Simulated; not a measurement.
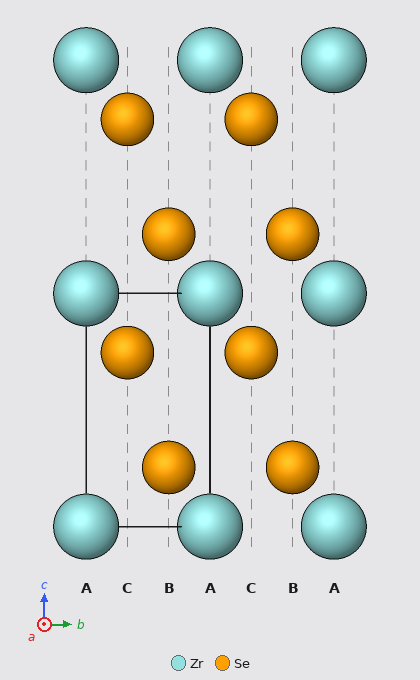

The picture looks along a close-packed row of the hexagonal mesh; c points upwards. The dashed lines mark the three columns A (0, 0), B (1/3, 2/3) and C (2/3, 1/3). The sequence starts with the first layer at or above the cell's origin.

The compound is ZrSe₂ (space group P-3m1, No. 164), taken as a calculation's input that goes back to an entry of the Crystallography Open Database (an earlier step may have relaxed or displaced it).

> Read off the stacking sequence over one period.

Zr(A) – Se(B) – Se(C) (three layers in 6.18 Å).

> How are the Se layers alone stacked?

Se layers alone: BC, the hexagonal close-packed type.

> Which positions between or in the Se layers do the other atoms fill?

Zr: one octahedral site, counted in one hexagonal cell. One of the two gaps between Se layers is empty, 3.04 Å wide.

> What short polytype symbol fits?

Polytype symbol 1T, the symbol of a layered MX2 polytype (number of slabs in the repeat and lattice).

The HSE06 single point behind this (3 atoms in its input) took 15 s of wall time on 4 threads (processor not recorded). Launch command: `dft run input.yaml --threads 4 --pin off --max-ram 3686MiB --backend cpu --events-out ev --progress --plain --runs-dir out`. The program was a development build.
